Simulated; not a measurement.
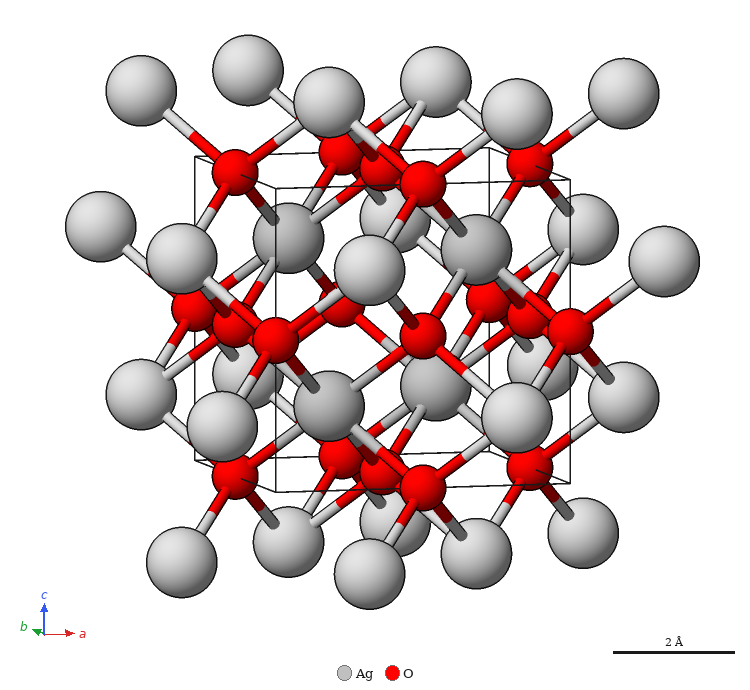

Ball-and-stick representation of a periodic structure, projected slightly off an axis. The parallelepiped is the conventional unit cell. Bonded atoms from the next cells complete the picture, in fainter colours.

Bond cut-offs: Ag–O up to 2.74 Å (cut-off distances).

### What is the chemical formula?

Ag₂O₃. The cell holds 4 Ag, 6 O, counting shared atoms by their share.

### Which of the Bravais lattices applies?

Primitive cubic.

### Name the space group.

Pn-3m (No. 224), with Ag on 4b and O on 6d.

### Describe the connectivity.

The bonds build a three-dimensional framework.

The initial geometry was a structure as deposited in the Crystallography Open Database. The final geometry of a relaxation with DFT PBE, scalar-relativistic, plane waves, PAW is shown.

Run time: the PBE cell relaxation behind this (10 atoms in its input) took 82 s on one thread of Intel Xeon Platinum 8259CL (Skylake/Cascade Lake), with a peak memory of 0.6 GiB. The host was shared, and the program was a development build.
